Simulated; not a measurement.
# Geometry relaxation of BaIr2P2 (part 1 of 2)

BaIr2P2 (I4/mmm, 5 atoms in the cell), computed with DFT, PBE, plane waves, PAW, no spin polarisation.

The structure derives from a Materials Project entry. Figures and captions count atoms from 1; the log counts them from 0 in places.

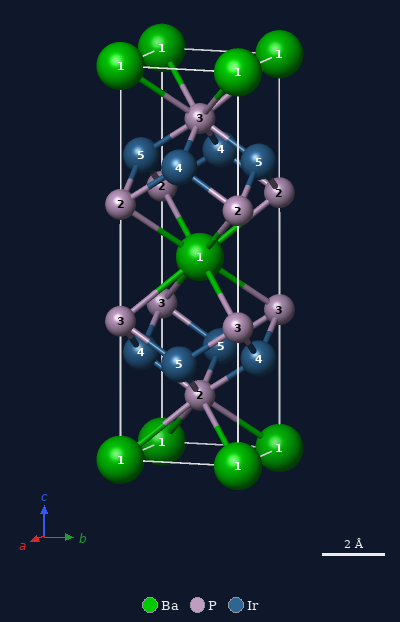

Figure 1. The input geometry (ball-and-stick view of the cell 2 times as large as that of the calculation, set on its symmetry axes, seen slightly off an axis; atoms are numbered from 1 in the order of the input). Near neighbours in the crystal (not all of them lie inside the picture): Ba has 8 P at 3.43 Å; P has 4 Ba at 3.43 Å and 4 Ir at 2.40 Å; Ir has 4 P at 2.40 Å.

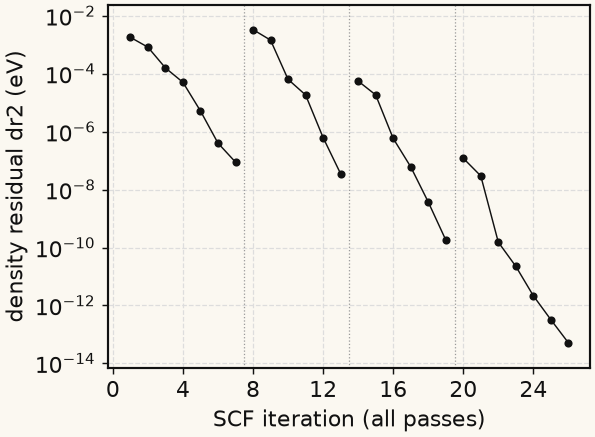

Figure 2. Convergence of the self-consistent field: density residual dr2 against the SCF iteration. The dotted lines part the SCF passes of the relaxation: geometry steps, rejected trials and re-solves on a re-selected basis. The passes take 7, 6, 6 and 7 iterations.

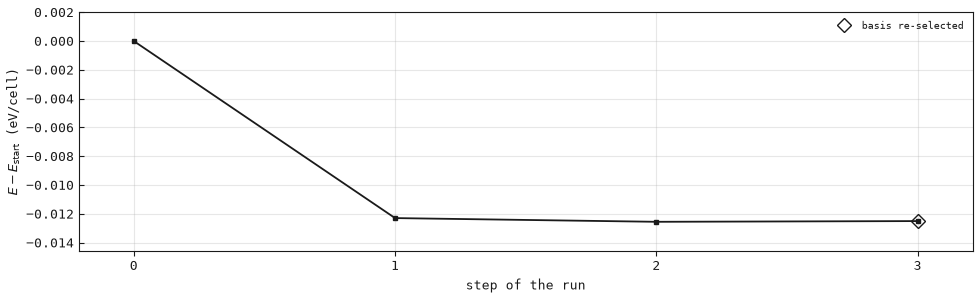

Figure 3. Progress of the relaxation, step by step (the first geometry is step 0 here and step 1 in the log).

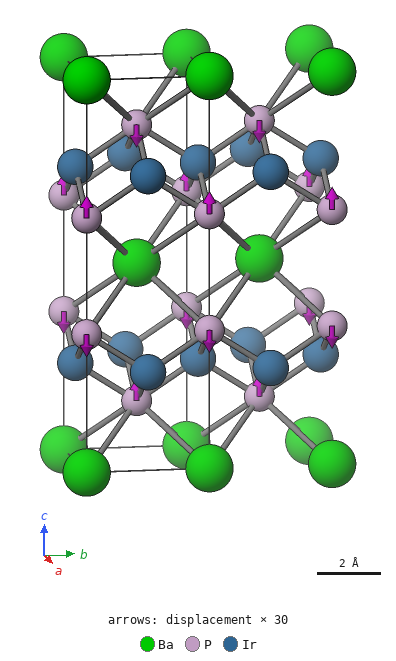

Figure 4. The starting structure with the displacements (without the part carried along by the change of the cell) as pink arrows, magnified 30 times (ball-and-stick view of the cell 2 times as large as that of the calculation, set on its symmetry axes, repeated 1 × 2 × 1, seen slightly off an axis). The energy falls by 12.6 meV per cell of the calculation in 2 geometry steps. The largest force component goes from 0.4 to 0.008 eV/Å. The pressure goes from −3.77 to −2.49 GPa. The largest moves relative to the cell, 0.025 Å, are those of P2 and P3. Ba and Ir stay in place. The drawn cell changes at constant volume: a = b 4.023 → 4.006 Å (−0.4 %), c 12.870 → 12.981 Å (+0.9 %). Among the contacts that change: P2–Ir4 2.399 → 2.384 Å, Ba1–P2 3.426 → 3.440 Å. The space group stays I4/mmm (No. 139). A last SCF at the same geometry on a re-selected plane-wave basis shifts the energy by +0.0 meV per cell of the calculation. (Atoms are counted from 1 in the order of the input.)

The input that produced these results follows, with the program's output.

**Input file**
```yaml
crystal:
  lattice:
    - [-2.0113822819, 2.0113822819, 6.4351835191]
    - [2.0113822819, -2.0113822819, 6.4351835191]
    - [2.0113822819, 2.0113822819, -6.4351835191]
  atoms:
    - { symbol: Ba, position: [0.0, 0.0, 0.0] }
    - { symbol: P, position: [0.6483870626, 0.6483870626, 0.0] }
    - { symbol: P, position: [0.3516129374, 0.3516129374, 0.0] }
    - { symbol: Ir, position: [0.25, 0.75, 0.5] }
    - { symbol: Ir, position: [0.75, 0.25, 0.5] }
basis:
  ecutwfc: 420
kpoints:
  mp_grid: { grid: [6, 6, 6] }
hamiltonian:
  xc: pbe
scf:
  occupations: { method: fermi_dirac, width: 0.15 }
output:
  forces: true
  stress: true
  eigenvalues: true
  write_density: true
  write_potential: true
  elf: true
  volumetric_format: npy
relax:
  adjacent_minimum: "off"
  f_tol: 0.01
  max_steps: 30
  cell: { stress_tol: 0.1, fix: [volume] }
```

Launch command:
```bash
dft run input.yaml --threads 1 --pin off --max-ram 2560MiB --backend cpu --events-out ev --progress --plain --runs-dir out
```

**What the program printed**
```
basis.fft_grid_basis auto: the FFT boxes are laid along the combinations [[1, -1, 0], [0, 1, 0], [1, 0, 1]] of the cell's own vectors, 5.689, 7.036 and 4.023 Å long. The dense box has 40×48×27 points. Along the cell's own vectors, as sized, it would have 48×48×48, 2.13 times as many. Of the 16 symmetry operations that the crystal satisfies within crystal.symmetry.tolerance (time reversal apart; of a slab, those that keep its plane) the dense box along the cell's own vectors carries 16, and the one as laid loses 14 of those. basis.fft_grid_basis: typed keeps the cell's own vectors: state it where this run's energies or levels are differenced outside the engine with another run's, or held beside a run that keeps those vectors. Those combinations have planes normal to reciprocal vector 3, as the cell's own vectors have. Each planar average written beside output.write_density, output.write_potential has a row for each plane of the box: 27. The volumetric files lie along those combinations, not along the cell's own vectors: a cube or XSF file states them, and fields.json those of NumPy files.
band count auto-derived: 34 (N_el = 54.0; filled up to band 27; 33 by the electrons, moments and atoms)
Engine: dft, aarch64-unknown-linux-gnu
Pseudopotentials: kind: paw
Pseudopotential: Ba, paw, valence charge 10, recommended cutoff 420 eV (normal), Ba.paw
Pseudopotential: P, paw, valence charge 5, recommended cutoff 420 eV (normal), P.paw
Pseudopotential: Ir, paw, valence charge 17, recommended cutoff 420 eV (normal), Ir.paw
Functional definition: PBE
  parameter kappa = 0.804
  parameter beta = 0.06672455060314922
  exchange = pbe_x(kappa = kappa, mu = beta*pi^2/3)
  correlation = pbe_c(beta = beta)
Crystal: 5 atoms, lattice volume = 104.138 Å³
Basis set: ecut = 420 eV, 2041 PW (Γ), FFT grids on a1−a2, a2, a1+a3, exchange–correlation on 80×96×54 points (8 copies of the dense FFT grid, shifted against one another)
Bands: 34, of which v1, the nominal top of the filled ones, is band 27 counted from 1 (26 counted from 0)
Symmetry: 16 space group operations
Space group: I4/mmm (ITA 139), of the structure as read, at distance tolerance 4.7e-5 Å
k-points: 30 of 216
Non-local potential: Ba, projectors of the file, l = 0: 3, l = 1: 2, l = 2: 2, l = 3: 2
Non-local potential: P, projectors of the file, l = 0: 2, l = 1: 2, l = 2: 2
Non-local potential: Ir, projectors of the file, l = 0: 3, l = 1: 2, l = 2: 2, l = 3: 1
PAW form: soft (Blöchl's): semilocal exchange-correlation on the pseudo side does not see the compensation charge
PAW one-centre angular grid: Ba, 194 points (default); XC on 64 Gauss nodes
PAW one-centre angular grid: P, 110 points (default); XC on 64 Gauss nodes
PAW one-centre angular grid: Ir, 590 points (default); XC on 64 Gauss nodes
Initial density: superposition of atomic densities (neutral atoms: chi_scale 0, normalization atom), corrected by the library's trained network
Initial wavefunctions: pseudopotential atomic-orbital guess
Functional: x = pbe(κ = 0.804, μ = 0.2195149727645171), c = pbe(β = 0.06672455060314922)
SCF iter   1: F=—  HF=-31335.885436 eV  |F-HF|=—  |Δ(HF+E_count)|=         —  Δρ=2.18e-3  dr2=1.81e-3  ethr=1.77e-3  ⟨swp⟩=7.9  Hψ=4888  notcnv=0
preconditioner: auto → Kerker (q_TF=auto, 2.445 Å⁻¹)  [metal: Δε(μ)=0.138 eV  Ē_g=8.743 eV  σ=0.150 eV  W_gap=0.22  n_scr=32 (ndim 8)  ℏωp=21.8 eV  f_vac=0.000  D(μ)=2.60/eV (n_scr^D=12)]
SCF iter   2: F=—  HF=-31335.885525 eV  |F-HF|=—  |Δ(HF+E_count)|=   8.88e-5  Δρ=1.19e-3  dr2=8.27e-4  ethr=3.34e-6  ⟨swp⟩=3.0  Hψ=2574  notcnv=0
SCF iter   3: F=—  HF=-31335.885835 eV  |F-HF|=—  |Δ(HF+E_count)|=   3.11e-4  Δρ=4.29e-4  dr2=1.59e-4  ethr=1.53e-6  ⟨swp⟩=2.5  Hψ=1426  notcnv=0
SCF iter   4: F=—  HF=-31335.885903 eV  |F-HF|=—  |Δ(HF+E_count)|=   6.80e-5  Δρ=2.06e-4  dr2=5.05e-5  ethr=2.94e-7  ⟨swp⟩=2.2  Hψ=1608  notcnv=0
SCF iter   5: F=—  HF=-31335.885908 eV  |F-HF|=—  |Δ(HF+E_count)|=   4.67e-6  Δρ=5.17e-5  dr2=5.19e-6  ethr=9.36e-8  ⟨swp⟩=2.1  Hψ=1399  notcnv=0
SCF iter   6: F=—  HF=-31335.885908 eV  |F-HF|=—  |Δ(HF+E_count)|=   1.28e-7  Δρ=1.19e-5  dr2=4.02e-7  ethr=9.62e-9  ⟨swp⟩=2.0  Hψ=1530  notcnv=0
SCF iter   7: F=-31335.885908 eV  HF=-31335.885908 eV  |F-HF|=7.52e-8  |Δ(HF+E_count)|=   4.48e-8  Δρ=5.23e-6  dr2=8.89e-8  ethr=1.85e-10  ⟨swp⟩=12.4  Hψ=8748  notcnv=0
SCF 1 converged in 7 iterations: F = -31335.885908 eV  dr2 = 8.89e-8
  Residual-converged pass: ⟨swp⟩=1.0  Hψ=1140  notcnv=0  max |occ|·‖R‖ = 7.0e-9 eV (tolerance 1.0e-8 eV)  dr2=8.89e-8  dr2_onsite=1.10e-9  max |Δocc| = 1.8e-11
  greatest PAW one-centre occupation: 1.000 electrons in one spin orbital (limit 2), on the Ir atom at site 4 (counted from 0), in its partial waves of l = 0
relax step   1: F+E_penalty+E_count = -31335.88590814 eV  Δ(F+E_penalty+E_count) = +0.000e0 eV  max|allowed force component| = 3.979e-1 eV/Å  Δτ_max = 0.0000 Å  P = -3.775 GPa  Ω = 104.138 Å³  fix = [volume]  reactions: volume -3.775 GPa  (7 SCF iters, dr2 threshold 1.00e-7 eV, accepted)
Initial density: handed on by an earlier stage of this run
Initial wavefunctions: those handed on with the density
iter 1 solved again at ethr=6.86e-6 eV; its pass at ethr=3.10e-3 eV (dr2=3.71e-3 eV) is discarded
SCF iter   1: F=—  HF=-31335.899033 eV  |F-HF|=—  |Δ(HF+E_count)|=         —  Δρ=1.47e-3  dr2=3.34e-3  ethr=6.86e-6  ⟨swp⟩=2.0  Hψ=6147  notcnv=0
preconditioner: auto → Kerker (q_TF=auto, 2.445 Å⁻¹)  [metal: Δε(μ)=0.141 eV  Ē_g=8.812 eV  σ=0.150 eV  W_gap=0.22  n_scr=32 (ndim 8)  ℏωp=21.8 eV  f_vac=0.000  D(μ)=2.60/eV (n_scr^D=12)]
SCF iter   2: F=—  HF=-31335.898537 eV  |F-HF|=—  |Δ(HF+E_count)|=   4.95e-4  Δρ=8.93e-4  dr2=1.45e-3  ethr=6.18e-6  ⟨swp⟩=1.0  Hψ=1021  notcnv=0
SCF iter   3: F=—  HF=-31335.898220 eV  |F-HF|=—  |Δ(HF+E_count)|=   3.18e-4  Δρ=1.81e-4  dr2=6.40e-5  ethr=2.68e-6  ⟨swp⟩=2.0  Hψ=1492  notcnv=0
SCF iter   4: F=—  HF=-31335.898206 eV  |F-HF|=—  |Δ(HF+E_count)|=   1.39e-5  Δρ=7.13e-5  dr2=1.85e-5  ethr=1.18e-7  ⟨swp⟩=2.0  Hψ=1635  notcnv=0
SCF iter   5: F=—  HF=-31335.898202 eV  |F-HF|=—  |Δ(HF+E_count)|=   3.72e-6  Δρ=1.94e-5  dr2=6.26e-7  ethr=3.42e-8  ⟨swp⟩=2.0  Hψ=1626  notcnv=0
SCF iter   6: F=-31335.898202 eV  HF=-31335.898202 eV  |F-HF|=1.65e-8  |Δ(HF+E_count)|=   8.87e-8  Δρ=4.01e-6  dr2=3.52e-8  ethr=9.26e-10  ⟨swp⟩=12.9  Hψ=9387  notcnv=0
SCF 2 converged in 6 iterations: F = -31335.898202 eV  dr2 = 3.52e-8
relax step   2: F+E_penalty+E_count = -31335.89820204 eV  Δ(F+E_penalty+E_count) = -1.229e-2 eV  max|allowed force component| = 6.946e-2 eV/Å  Δτ_max = 0.0293 Å  P = -2.311 GPa  Ω = 104.138 Å³  fix = [volume]  reactions: volume -2.311 GPa  (6 SCF iters, dr2 threshold 5.00e-7 eV, accepted)
iter 1 solved again at ethr=8.87e-8 eV; its pass at ethr=3.10e-3 eV (dr2=4.79e-5 eV) is discarded
```

Cost: the PBE fixed-volume relaxation behind this (5 atoms in its input) needed 38 s of wall time on one thread of Arm Neoverse V2, with a peak memory of 0.44 GiB. The host was shared, so the time is rough. The program was a development build.
